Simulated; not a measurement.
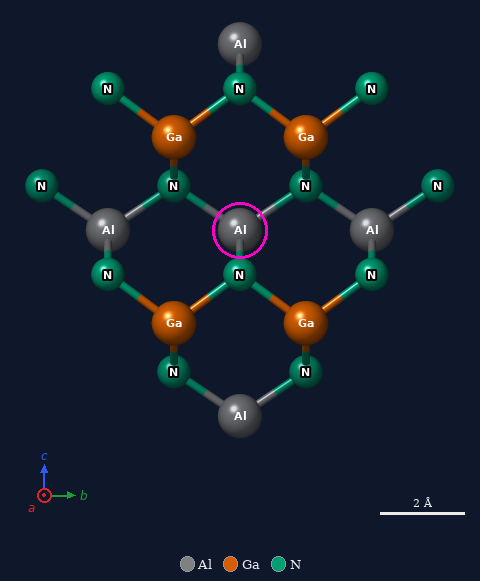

Perfect AlGaN₂. The picture is a ball-and-stick view of the atoms within 5.4 Å of one point, in a slice 4.2 Å thick across the line of sight, seen along the a axis.

These are results of DFT PBE, scalar-relativistic, plane waves, PAW, not measurements. Set-up: plane-wave cutoff 420 eV; k-point mesh 1 × 1 × 1; occupations gaussian; smearing width 0.01 eV; no spin polarisation. The cell is small and the k-mesh coarse, so the numbers are rough. A uniform background neutralises the charged cell. The axes drawn are those of the host's conventional cell.

An aluminium atom is replaced by silicon at the ringed place, in charge state +1. The supercell has 64 sites, and the atoms are relaxed at the host's cell.

### Predict the relaxed surroundings of the defect.

In the host the Al atom has 4 N at 1.91 Å; the Si atom ends with 4 N at 1.79 Å. Of the host's atoms, a nitrogen atom moves furthest from its site, by 0.12 Å.

The relaxed defect, seen from the same direction:

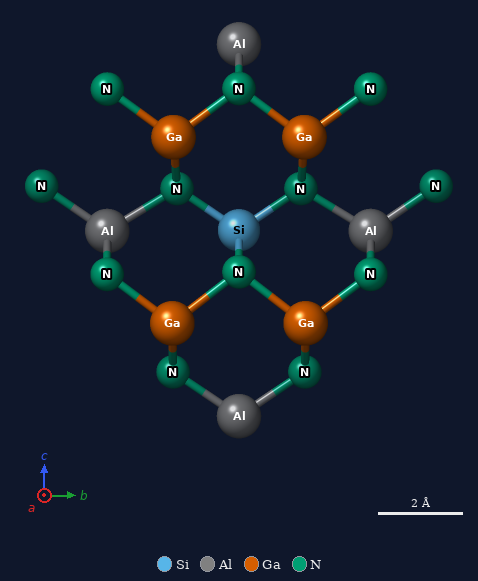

Wall-clock times with 64 atoms in the input, where recorded: PBE single point, 6.9 s; PBE relaxation, 21 s. They ran on 4 threads of Intel Xeon at 2.7 GHz. The times give a sense of scale, and aren't a controlled comparison. The machines were shared, and the program was a development build.
